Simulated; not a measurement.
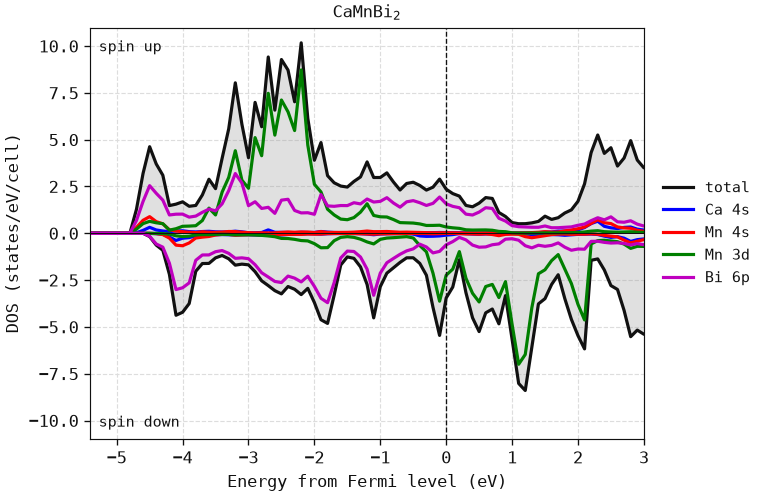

Density of states of CaMnBi2, space group P4/nmm, 8 atoms in the cell. DFT PBE, scalar-relativistic, plane waves, PAW, spin-polarised, 8×8×4 k mesh, 420 eV cutoff, Gaussian smearing of 0.1 eV. Energies are counted from the Fermi level. The partial curves are projected on Löwdin-orthogonalised atomic shells; they sum to less than the total at higher energies, where shells without a projector contribute. Spin-down states are drawn negative.

It is a metal. The density of states at the Fermi level isn't well fixed here: it changes fast, and within 0.3 eV it runs from 3.4 to 8.3 per eV and cell. By projected weight, the states within 0.3 eV of the Fermi level are Mn 3d (50 %) and Bi 6p (45 %). The two spin channels differ: the cell has a net moment of 7.6 μB, with spin up in the majority. Over the range shown, the centre of the Mn 3d weight lies 0.9 eV below the Fermi level, and about 55 % of the shell is filled. The centres of the two spins are 3.3 eV apart (the exchange splitting).

A lower state was found for this cell. Spin-orbit coupling is left out, which matters for Bi.

The run behind this (8 atoms in its input, 3 SCF iterations) needed 2.9 min of wall time on 2 threads of Arm Neoverse V2, with a peak memory of 1.9 GiB. Command: `dft run input.yaml --threads 2 --pin off --max-ram 5120MiB --backend cpu --events-out ev --progress --plain --runs-dir out`. The host was shared with other jobs. The program was a development build.
